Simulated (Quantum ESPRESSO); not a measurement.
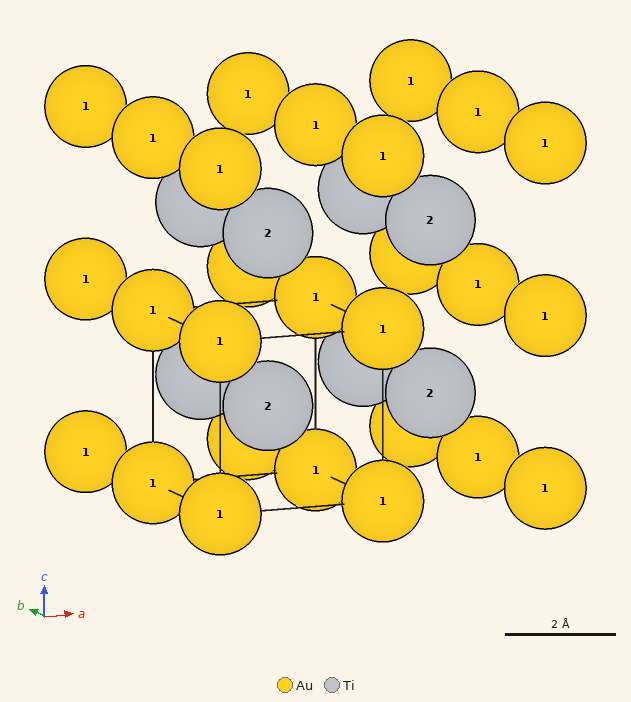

Fig. 1: The structure as given in the input (spheres-only view of the cell of the calculation, repeated 2 × 2 × 2, seen slightly off an axis; atoms are numbered from 1 in the order of the input). An atom can appear more than once, as a periodic image.

Run report: TiAu, single-point calculation

TiAu (Pm-3m, 2 atoms in the cell), computed with Kohn-Sham DFT of a periodic cell, r2SCAN, SG15 PBE 1.2, no spin polarisation (Quantum ESPRESSO 7.5).

The structure derives from an entry of the Crystallography Open Database. The volume is scaled by 0.96.

Output
```
This program is part of the open-source Quantum ESPRESSO suite
     for quantum simulation of materials; please cite
         "P. Giannozzi et al., J. Phys.:Condens. Matter 21 395502 (2009);
         "P. Giannozzi et al., J. Phys.:Condens. Matter 29 465901 (2017);
         "P. Giannozzi et al., J. Chem. Phys. 152 154105 (2020);
          URL
     in publications or presentations arising from this work. More details at

     IMPORTANT: XC functional enforced from input :
     Exchange-correlation= R2SCAN
                           (   0   0   0   0   0 497 498)
     Any further DFT definition will be discarded
     Please, verify this is what you really want

     K-points division:     npool     =       2
     Subspace diagonalization in iterative solution of the eigenvalue problem:
     a serial algorithm will be used

     G-vector sticks info
     --------------------
     sticks:   dense  smooth     PW     G-vecs:    dense   smooth      PW
     Sum         821     821    241                17557    17557    2945

     Using Slab Decomposition

     bravais-lattice index     =            0
     lattice parameter (alat)  =       6.0661  a.u.
     unit-cell volume          =     223.2135 (a.u.)^3
     number of atoms/cell      =            2
     number of atomic types    =            2
     number of electrons       =        31.00
     number of Kohn-Sham states=           23
     kinetic-energy cutoff     =      70.0000  Ry
     charge density cutoff     =     280.0000  Ry
     scf convergence threshold =      1.0E-08
     mixing beta               =       0.5000
     number of iterations used =            8  plain     mixing
     Exchange-correlation= R2SCAN
                           (   0   0   0   0   0 497 498)

     celldm(1)=   6.066062  celldm(2)=   0.000000  celldm(3)=   0.000000
     celldm(4)=   0.000000  celldm(5)=   0.000000  celldm(6)=   0.000000

     crystal axes: (cart. coord. in units of alat)
               a(1) = (   1.000000   0.000000   0.000000 )
               a(2) = (   0.000000   1.000000   0.000000 )
               a(3) = (   0.000000   0.000000   1.000000 )

     reciprocal axes: (cart. coord. in units 2 pi/alat)
               b(1) = (  1.000000  0.000000  0.000000 )
               b(2) = (  0.000000  1.000000  0.000000 )
               b(3) = (  0.000000  0.000000  1.000000 )

     PseudoPot. # 1 for Au read from file:
     Au_ONCV_PBE-1.2.upf
     Pseudo is Norm-conserving, Zval = 19.0
     Generated using ONCVPSP code by D. R. Hamann
     Using radial grid of  602 points,  8 beta functions with:
                l(1) =   0
                l(2) =   0
                l(3) =   1
                l(4) =   1
                l(5) =   2
                l(6) =   2
                l(7) =   3
                l(8) =   3

     PseudoPot. # 2 for Ti read from file:
     Ti_ONCV_PBE-1.2.upf
     Pseudo is Norm-conserving, Zval = 12.0
     Generated using ONCVPSP code by D. R. Hamann
     Using radial grid of  602 points,  6 beta functions with:
                l(1) =   0
                l(2) =   0
                l(3) =   1
                l(4) =   1
                l(5) =   2
                l(6) =   2

     atomic species   valence    mass     pseudopotential
     Au               19.00   196.96660     Au( 1.00)
     Ti               12.00    47.86700     Ti( 1.00)

     No symmetry found

   Cartesian axes

     site n.     atom                  positions (alat units)
         1        Au     tau(   1) = (   0.0000000   0.0000000   0.0000000  )
         2        Ti     tau(   2) = (   0.5000000   0.5000000   0.5000000  )

     number of k points=   112  Fermi-Dirac smearing, width (Ry)=  0.0037

     Number of k-points >= 100: set verbosity='high' to print them.

     Dense  grid:    17557 G-vectors     FFT dimensions: (  36,  36,  36)

     WARNING: libxc functional with ID  497 depends
      on external parameters: check the user_guide of
      QE if you need to modify them or to check their
      default values.

     WARNING: libxc functional with ID  498 depends
      on external parameters: check the user_guide of
      QE if you need to modify them or to check their
      default values.

     Initial potential from superposition of free atoms

     starting charge      30.8678, renormalised to      31.0000
     Starting wfcs are random

     Self-consistent Calculation

     iteration #  1     ecut=    70.00 Ry     beta= 0.50
     Davidson diagonalization with overlap
     ethr =  1.00E-02,  avg # of iterations =  9.1

     total energy              =    -390.11027079 Ry
     estimated scf accuracy    <      25.63335595 Ry

     iteration #  2     ecut=    70.00 Ry     beta= 0.50
     Davidson diagonalization with overlap
     ethr =  1.00E-02,  avg # of iterations =  1.0

     total energy              =    -390.17782000 Ry
     estimated scf accuracy    <       5.84753185 Ry

     iteration #  3     ecut=    70.00 Ry     beta= 0.50
     Davidson diagonalization with overlap
     ethr =  1.00E-02,  avg # of iterations =  1.0

     total energy              =    -390.16633458 Ry
     estimated scf accuracy    <       0.27706628 Ry

     iteration #  4     ecut=    70.00 Ry     beta= 0.50
     Davidson diagonalization with overlap
     ethr =  8.94E-04,  avg # of iterations =  1.4

     total energy              =    -390.18289933 Ry
     estimated scf accuracy    <       0.09894358 Ry

     iteration #  5     ecut=    70.00 Ry     beta= 0.50
     Davidson diagonalization with overlap
     ethr =  3.19E-04,  avg # of iterations =  1.3

     total energy              =    -390.18738083 Ry
     estimated scf accuracy    <       0.00031719 Ry

     iteration #  6     ecut=    70.00 Ry     beta= 0.50
     Davidson diagonalization with overlap
     ethr =  1.02E-06,  avg # of iterations =  5.5

     total energy              =    -390.18742362 Ry
     estimated scf accuracy    <       0.00025151 Ry

     iteration #  7     ecut=    70.00 Ry     beta= 0.50
     Davidson diagonalization with overlap
     ethr =  8.11E-07,  avg # of iterations =  1.0

     total energy              =    -390.18743044 Ry
     estimated scf accuracy    <       0.00000340 Ry

     iteration #  8     ecut=    70.00 Ry     beta= 0.50
     Davidson diagonalization with overlap
     ethr =  1.10E-08,  avg # of iterations =  1.9

     total energy              =    -390.18743072 Ry
     estimated scf accuracy    <       0.00000186 Ry

     iteration #  9     ecut=    70.00 Ry     beta= 0.50
     Davidson diagonalization with overlap
     ethr =  5.98E-09,  avg # of iterations =  1.0

     total energy              =    -390.18743075 Ry
     estimated scf accuracy    <       0.00000004 Ry

     iteration # 10     ecut=    70.00 Ry     beta= 0.50
     Davidson diagonalization with overlap
     ethr =  1.37E-10,  avg # of iterations =  1.5

     total energy              =    -390.18743075 Ry
     estimated scf accuracy    <       0.00000002 Ry

     iteration # 11     ecut=    70.00 Ry     beta= 0.50
     Davidson diagonalization with overlap
     ethr =  6.07E-11,  avg # of iterations =  1.0

     End of self-consistent calculation

     Number of k-points >= 100: set verbosity='high' to print the bands.

     the Fermi energy is    18.3551 ev

!    total energy              =    -390.18743075 Ry
     estimated scf accuracy    <          2.0E-10 Ry
     smearing contrib. (-TS)   =      -0.00136698 Ry
     internal energy E=F+TS    =    -390.18606377 Ry

     The total energy is F=E-TS. E is the sum of the following terms:
     one-electron contribution =    -132.28569401 Ry
     hartree contribution      =      78.29685182 Ry
     xc contribution           =     -39.70864219 Ry
     ewald contribution        =    -296.48857938 Ry

     convergence has been achieved in  11 iterations

     Computing stress (Cartesian axis) and pressure

          total   stress  (Ry/bohr**3)                   (kbar)     P=       45.77
   0.00031116   0.00000000  -0.00000000           45.77        0.00       -0.00
   0.00000000   0.00031116   0.00000000            0.00       45.77        0.00
  -0.00000000   0.00000000   0.00031116           -0.00        0.00       45.77

=------------------------------------------------------------------------------=
   JOB DONE.
=------------------------------------------------------------------------------=
```

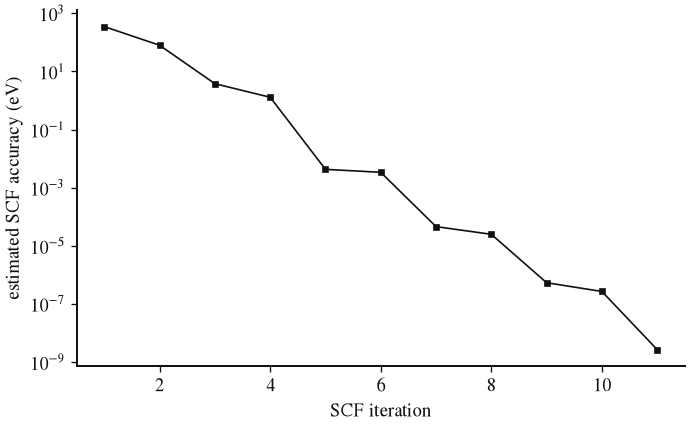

Fig. 2: Convergence of the self-consistent field: estimated SCF accuracy against the iteration. The field takes 11 iterations in all.

The run was set up as follows.

Input
```
&CONTROL
  calculation = 'scf'
  prefix = 'pwscf'
  outdir = './tmp'
  pseudo_dir = './pseudo'
  tstress = .true.
  disk_io = 'nowf'
/
&SYSTEM
  ibrav = 0
  nat = 2
  ntyp = 2
  ecutwfc = 70
  nbnd = 23
  input_dft = 'r2scan'
  occupations = 'smearing'
  smearing = 'fd'
  degauss = 0.00367493
  nosym = .true.
  nr1 = 36
  nr2 = 36
  nr3 = 36
/
&ELECTRONS
  conv_thr = 1d-08
  electron_maxstep = 120
  mixing_beta = 0.5
/
ATOMIC_SPECIES
Au   196.9666 Au_ONCV_PBE-1.2.upf
Ti    47.8670 Ti_ONCV_PBE-1.2.upf
CELL_PARAMETERS angstrom
   3.2100216359    0.0000000000    0.0000000000
   0.0000000000    3.2100216359    0.0000000000
   0.0000000000    0.0000000000    3.2100216359
ATOMIC_POSITIONS crystal
Au     0.0000000000    0.0000000000    0.0000000000
Ti     0.5000000000    0.5000000000    0.5000000000
K_POINTS automatic
6 6 6 0 0 0
```

Launched with:
```bash
OMP_NUM_THREADS=1 mpirun -n 2 pw.x -nk 2 -in pw.in > pw.out
```

Summary

```tsv
quantity	value
outcome	converged
space group (tolerance 0.01 Å)	Pm-3m (221)
electrons treated	31
free energy	−5308.7704 eV
Fermi energy	18.355 eV
gap on the k-point mesh	none (metallic)
pressure	4.58 GPa
hardware	2 threads of AMD EPYC (Zen 5), 32 GiB of memory available, shared host
wall time	50 s (CPU time 99 s)
peak memory	0.24 GiB
```

Remarks

Further notes kept with the run: potentials made for another functional. Points of doubt noted for this run: coarse mesh; potentials made for another functional. Spin–orbit coupling is left out, which matters for Au.
